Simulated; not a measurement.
Run report: InAs, geometry relaxation (part 2 of 2)

Continued. System: InAs (F-43m, 2 atoms in the cell). Method: DFT PBEsol, scalar-relativistic, plane waves, PAW, no spin polarisation; cutoff 420 eV, 12×12×12 k-mesh, Fermi–Dirac smearing of 0.15 eV. The structure derives from an entry of the Crystallography Open Database. It belongs to a series of runs on one base structure; here: relaxed at 6 GPa.

Geometry of the input (Å; fractional positions):
```
0.0000  3.0437  3.0437
3.0437  0.0000  3.0437
3.0437  3.0437  0.0000
In 0.0000  0.0000  0.0000
As 0.7500  0.7500  0.7500
```

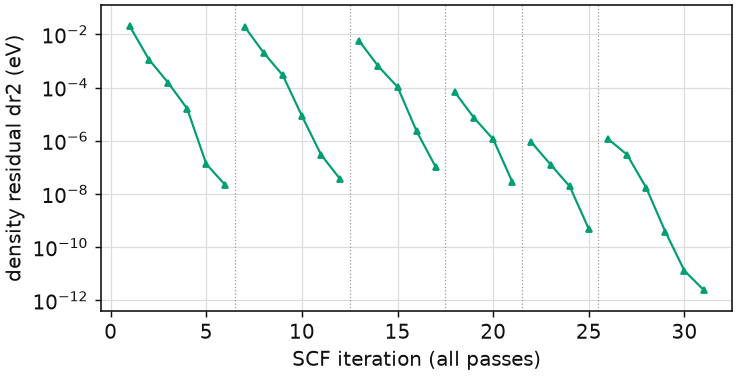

Convergence of the self-consistent field: density residual dr2 against the SCF iteration. The dotted lines part the SCF passes of the relaxation: geometry steps, rejected trials and re-solves on a re-selected basis. The 6 passes take 4 to 6 iterations each, 31 in all.

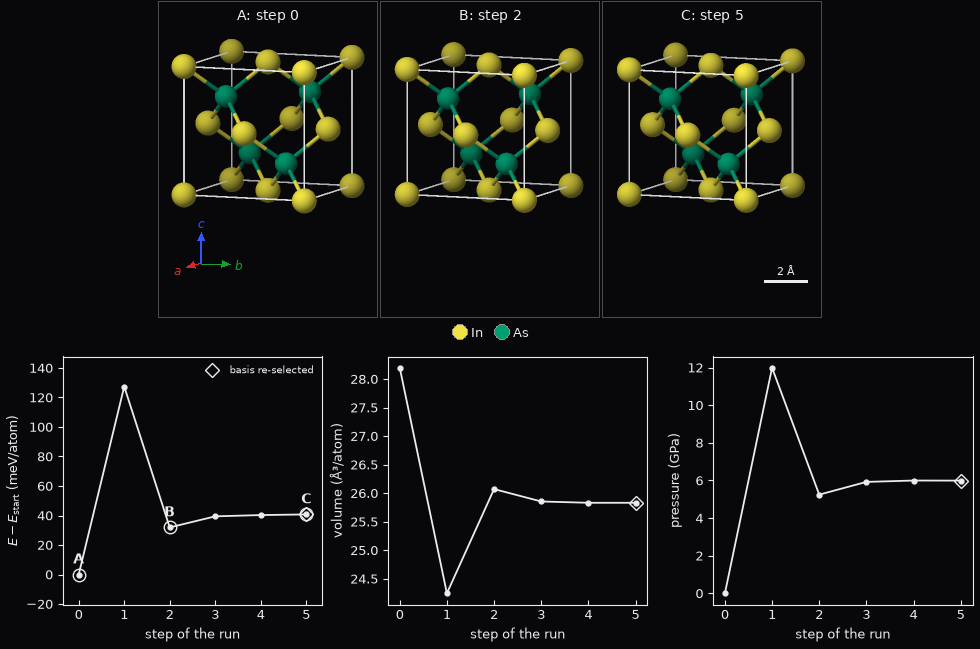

Frames of the relaxation (ball-and-stick view of the cell 4 times as large as that of the calculation, set on its symmetry axes, seen slightly off an axis) above the curves, on which the letters mark them (the first geometry is step 0 here and step 1 in the log).

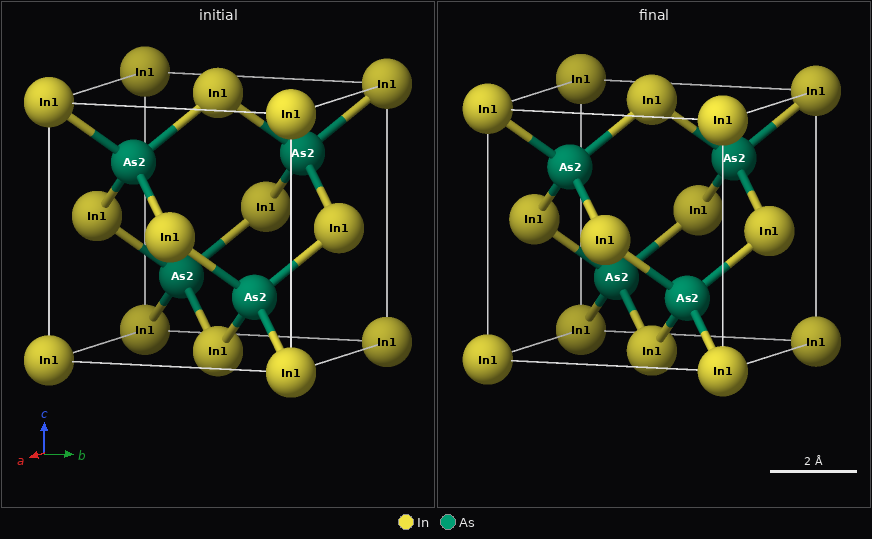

Before (left) and after (right) the relaxation, at one scale (ball-and-stick view of the cell 4 times as large as that of the calculation, set on its symmetry axes, seen slightly off an axis). The energy rises by 40.3 meV per atom in 4 geometry steps. With the target pressure of 6 GPa, the enthalpy E + pV changes by −48.3 meV per atom. All forces vanish by symmetry, so only the cell relaxes. The pressure goes from 0.00 to 5.99 GPa. No atom moves by more than 0.005 Å relative to the cell. The drawn cell changes as follows: a = b = c 6.087 → 5.912 Å (−2.9 %); the volume changes by −8.4 %. Among the contacts that change: In1–As2 2.636 → 2.560 Å. The space group stays F-43m (No. 216). A last SCF at the same geometry on a re-selected plane-wave basis shifts the energy by +0.4 meV per atom. (Atoms are counted from 1 in the order of the input.)

```
basis re-selected at this cell: Δ(F+E_penalty+E_count) = +8.830e-4 eV, ΔP = -0.005 GPa vs the last step (what re-selecting the basis moved, of the pressure what is left beyond the Pulay correction that the steps carried, after the strain that the cell walked since its last selection, with what the two solves' SCF thresholds leave and, on support functions, any second-order correction that the steps lacked; it is no measure of the basis error at this ecutwfc). This SCF's stress stands 6.62e-3 GPa from its target on what of the cell is left free (relax.cell.stress_tol is 2.00e-2 GPa) and its largest allowed force component is 1.86e-17 eV/Å (relax.f_tol is 1.00e-3 eV/Å): within both
SCF converged after 6 iterations
Free energy (F): -10338.748227 eV
Harris-Foulkes:  -10338.748227 eV  (|F-HF|=0.00e0)
Internal energy: -10338.746216 eV  (E = F + TS)
E sigma→0 (E₀):  -10338.747221 eV
Entropy (-TS):   -0.002011 eV (-1.005 meV/atom)
Fermi energy:    9.076452 eV
--- Per-component energies (eV) ---
  E_band       = -293.514513
  E_kinetic    = 349.403547
  E_local      = -3186.198723  (includes V_loc(G=0)·N_el)
  E_nonlocal   = -299.662145
  E_hartree    = 1548.119178
  E_xc         = -293.130134
  E_vxc        = -180.465729  (∫ρ·V_xc dr)
  E_paw        = -5877.754898  (= ΣΔE_a)
  E_vpaw       = -72.829873  (= ΣTr[D̂ρ^β])
  E_aug_tail   = 0.000033  (compensation charges beyond the density's cutoff)
  E_ewald      = -2580.725403
  E_core_change = 1.202331  (= ΣΔE_core)
  E_smearing   = -0.002011  (= −TS)
  E_closure    = -0.000000  (closes the sum)
  Σ components = -10338.748227   (vs F -10338.748227, Δ=0.00e0)
--- Forces (eV/Å), atoms counted from 1 ---
  atom   1  In     0.00000000     0.00000000     0.00000000
  atom   2  As     0.00000000    -0.00000000    -0.00000000
  max |Σ_I F_I| component: 3.21e-17 eV/Å
--- Stress (GPa, compression-positive) ---
        5.993377       0.000000       0.000000
        0.000000       5.993377       0.000000
        0.000000       0.000000       5.993377
  P = ⅓ Tr σ = 5.9934 GPa (59.934 kbar)
--- Band table (eV; the first three rows and the last of 72) ---
  k-point 0: bands = ["-26.4562", "-26.4562", "-26.4562", "-26.4459", "-26.4459", "-5.8471", "-5.8471", "-5.8471", "-5.6872", "-5.6872", "-3.7068", "8.6500", "8.6500", "8.6500", "8.7029", "12.5418", "12.5418", "12.5418"]
  k-point 1: bands = ["-26.4562", "-26.4561", "-26.4561", "-26.4459", "-26.4459", "-5.8606", "-5.8436", "-5.8436", "-5.6874", "-5.6874", "-3.6235", "7.4269", "8.5460", "8.5460", "9.6316", "12.5876", "12.6911", "12.6911"]
  k-point 2: bands = ["-26.4562", "-26.4561", "-26.4561", "-26.4458", "-26.4458", "-5.8954", "-5.8344", "-5.8344", "-5.6874", "-5.6874", "-3.3836", "6.0848", "8.2960", "8.2960", "10.0338", "13.0264", "13.0264", "13.0301"]
  k-point 71: bands = ["-26.4562", "-26.4562", "-26.4555", "-26.4458", "-26.4454", "-6.0574", "-5.7819", "-5.7529", "-5.7079", "-5.6780", "-1.3081", "2.6345", "5.3702", "5.4347", "12.8816", "13.1222", "13.7606", "14.6627"]
--- Relaxed structure (5 steps of the walk, 5 accepted, 1 SCFs on fresh bases) ---
  F+E_penalty+E_count = -10338.74822656 eV   max|allowed force component| = 1.865e-17 eV/Å   (the final SCF, on the basis selected at the relaxed cell)
  cell:  # Å, volume = 51.6643 Å³
    - [1.6482992181588032e-33, 2.9561063076417518, 2.9561063076417518]
    - [2.9561063076417518, 1.0678121409085821e-32, 2.9561063076417518]
    - [2.9561063076417518, 2.9561063076417518, 1.260003205342617e-32]
  atoms:
    - { symbol: In, position: [2.0663327084800504e-33, -2.4407113299845702e-33, -2.0729238813938622e-33] }
    - { symbol: As, position: [0.75, 0.75, 0.75] }
```

## Trajectory as extended XYZ (Å, eV, eV/Å), 6 frames, from step=1 to step=6
```
2
Lattice="0.0000 3.0437 3.0437 3.0437 0.0000 3.0437 3.0437 3.0437 0.0000" Properties=species:S:1:pos:R:3:forces:R:3 step=1 energy=-10338.82969 pressure_GPa=0.00
In    0.0000    0.0000    0.0000    0.0000   0.0000   0.0000
As    4.5656    4.5656    4.5656    0.0000   0.0000   0.0000
2
Lattice="0.0000 2.8943 2.8943 2.8943 0.0000 2.8943 2.8943 2.8943 0.0000" Properties=species:S:1:pos:R:3:forces:R:3 step=2 energy=-10338.57489 pressure_GPa=11.99
In    0.0000    0.0000    0.0000    0.0000   0.0000   0.0000
As    4.3415    4.3415    4.3415    0.0000   0.0000   0.0000
2
Lattice="0.0000 2.9652 2.9652 2.9652 0.0000 2.9652 2.9652 2.9652 0.0000" Properties=species:S:1:pos:R:3:forces:R:3 step=3 energy=-10338.76586 pressure_GPa=5.25
In    0.0000    0.0000    0.0000    0.0000   0.0000   0.0000
As    4.4479    4.4479    4.4479    0.0000   0.0000   0.0000
2
Lattice="0.0000 2.9570 2.9570 2.9570 0.0000 2.9570 2.9570 2.9570 0.0000" Properties=species:S:1:pos:R:3:forces:R:3 step=4 energy=-10338.75082 pressure_GPa=5.92
In    0.0000    0.0000    0.0000    0.0000   0.0000   0.0000
As    4.4355    4.4355    4.4355    0.0000   0.0000   0.0000
2
Lattice="0.0000 2.9561 2.9561 2.9561 0.0000 2.9561 2.9561 2.9561 0.0000" Properties=species:S:1:pos:R:3:forces:R:3 step=5 energy=-10338.74911 pressure_GPa=6.00
In    0.0000    0.0000    0.0000    0.0000   0.0000   0.0000
As    4.4342    4.4342    4.4342    0.0000   0.0000   0.0000
2
Lattice="0.0000 2.9561 2.9561 2.9561 0.0000 2.9561 2.9561 2.9561 0.0000" Properties=species:S:1:pos:R:3:forces:R:3 step=6 energy=-10338.74823 pressure_GPa=5.99
In    0.0000    0.0000    0.0000    0.0000   0.0000   0.0000
As    4.4342    4.4342    4.4342    0.0000   0.0000   0.0000
```

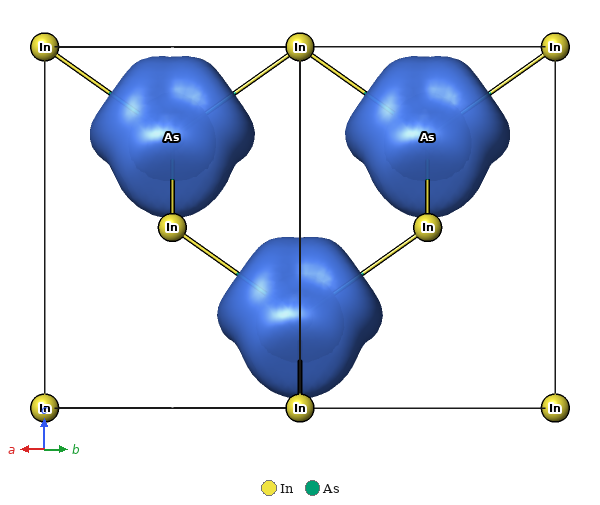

Isosurface of the electron localisation function at 0.6 (blue), seen along [110]. Only the valence region is drawn (cores and ρ < 0.01 e/Å³ removed). Sticks mark near contacts. The outline is the cell set on symmetry axes. Along the contacts the grid gives the following. In–As (2.56 Å): the ELF peaks at about 0.75 between the atoms. The fields are those of the smooth PAW valence density.

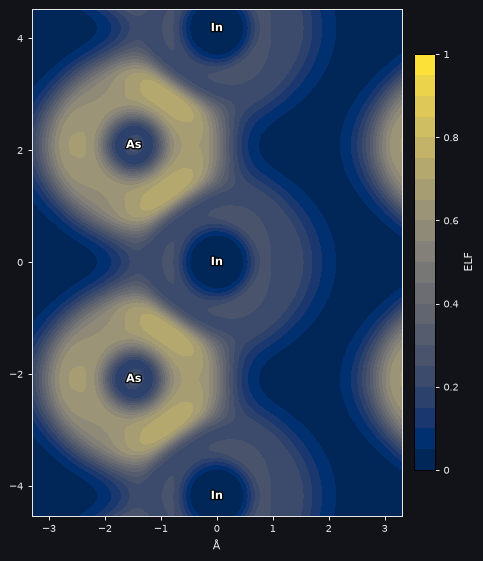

Electron localisation function on the (110) plane of the conventional cell. The section cuts through In and As sites. In–As (2.56 Å): the ELF peaks at about 0.75 between the atoms.

The PBEsol cell relaxation behind this (2 atoms in its input) needed 37 s of wall time on one thread of Arm Neoverse V2, with a peak memory of 0.39 GiB. Command: `dft run input.yaml --threads 1 --pin off --max-ram 3072MiB --backend cpu --events-out ev --progress --plain --runs-dir out`. The host was shared, so the time is rough. The program was a development build.
